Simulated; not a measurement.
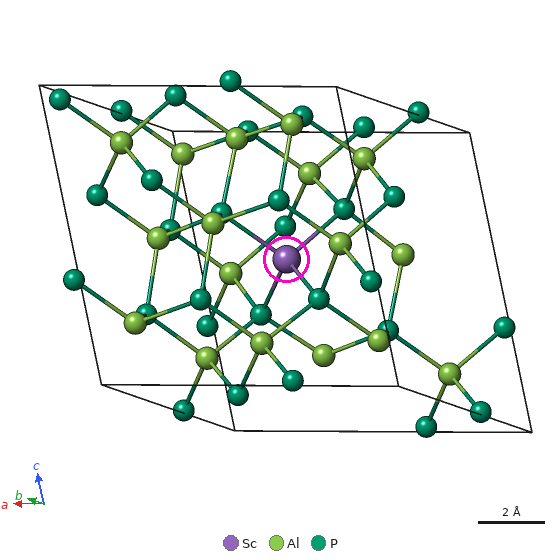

The crystal in a ball-and-stick representation, seen from a general direction. The supercell is outlined; an atom on or near a face, edge or corner is repeated at each equivalent position. The host is AlP, in a cell of 36 sites, and the cell carries a charge of +1. A ring marks the defect's site.

What imperfection does the supercell contain?

Scandium on an aluminium site (a substitutional impurity). It is bonded to four P in a tetrahedral arrangement at about 2.5 Å.

The numbers come from DFT PBE, scalar-relativistic, plane waves, PAW, using E_cut = 420 eV, a 2×2×2 sampling of the Brillouin zone, Gaussian smearing of 0.01 eV, collinear spins.

Does the calculation give a net moment?

No net moment.

The atoms were relaxed in the host's cell with DFT PBE, scalar-relativistic, plane waves, PAW.

Run time: the PBE relaxation behind this (36 atoms in its input) took 1.7 min (wall time) on 4 threads of Arm Neoverse V2, with a peak memory of 2 GiB. The machine was shared with other jobs. The program was a development build.
